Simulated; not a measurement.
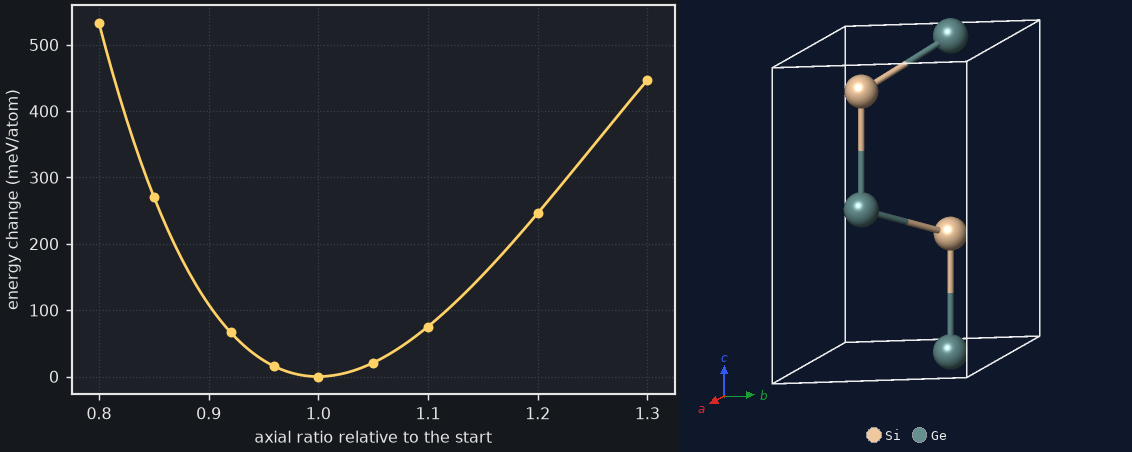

Plotted: energy change against relative axial ratio for SiGe, space group P6_3mc (No. 186). The cell is drawn beside the plot.

Structure:
```yaml
crystal:
  lattice:
    - [3.90445, 0.00000, 0.00000]
    - [-1.95223, 3.38135, 0.00000]
    - [0.00000, 0.00000, 6.45078]
  atoms:
    - { symbol: Si, position: [0.66667, 0.33333, 0.87461] }
    - { symbol: Si, position: [0.33333, 0.66667, 0.37461] }
    - { symbol: Ge, position: [0.66667, 0.33333, 0.50039] }
    - { symbol: Ge, position: [0.33333, 0.66667, 0.00039] }
```

Computed with an electronic-structure code: deformation of a crystal at fixed volume, lengths along the axis scaled against those across it, fractional coordinates fixed, by plane-wave density functional theory with PAW datasets, free energies less that of the undisturbed cell, pressure positive in compression; scalar-relativistic. Level: PBEsol, no spin polarisation.

- wave cutoff: 420 eV
- k mesh: 12×12×6
- occupations: Gaussian
- smearing width: 0.03 eV
- k shift: (0, 0, 0) (mesh steps)
- start: as given
- path: axial
- axis direction: (0, 0, 1) (Cartesian unit vector)

From this curve and the settings, what does the calculation give for the pressure and gap on the k mesh at the same points?

The pressure goes from 7.650 GPa at relative axial ratio 0.80 to 6.716 GPa at 1.30, not monotonically, with a low of −0.249 GPa at 1.00, and changes sign near 0.96 and 1.04. The gap on the k mesh is closed at 6 of the 9 points and is largest, 0.354 eV, at 1.00.

```json
{"axial ratio relative to the start": "0.80", "pressure (GPa)": "7.650", "gap on the k mesh (eV)": "0.000"}
{"axial ratio relative to the start": "0.85", "pressure (GPa)": "3.925", "gap on the k mesh (eV)": "0.000"}
{"axial ratio relative to the start": "0.92", "pressure (GPa)": "0.804", "gap on the k mesh (eV)": "0.000"}
{"axial ratio relative to the start": "0.96", "pressure (GPa)": "0.004", "gap on the k mesh (eV)": "0.000"}
{"axial ratio relative to the start": "1.00", "pressure (GPa)": "-0.249", "gap on the k mesh (eV)": "0.354"}
{"axial ratio relative to the start": "1.05", "pressure (GPa)": "0.047", "gap on the k mesh (eV)": "0.294"}
{"axial ratio relative to the start": "1.10", "pressure (GPa)": "0.859", "gap on the k mesh (eV)": "0.117"}
{"axial ratio relative to the start": "1.20", "pressure (GPa)": "3.495", "gap on the k mesh (eV)": "0.000"}
{"axial ratio relative to the start": "1.30", "pressure (GPa)": "6.716", "gap on the k mesh (eV)": "0.000"}
```

Note: gap closes along the scan on a mesh chosen for the insulator; narrow smearing for a metal; reference crystal is not relaxed; the atomic fractions, and in a volume scan the shape, are frozen while scaling, which makes layered, chain and framework solids too stiff.

Cost: 9 of the runs behind this (PBEsol single point; inputs of 4 atoms) took 9.6 to 18 s of wall time each (median 13 s), on one thread of Intel Xeon at 2.7 GHz. Launch command: `dft run input.yaml --threads 1 --pin off --max-ram 2560MiB --backend cpu --events-out ev --progress --plain --runs-dir out`. The hosts were shared, so the times are rough. The program was a development build.
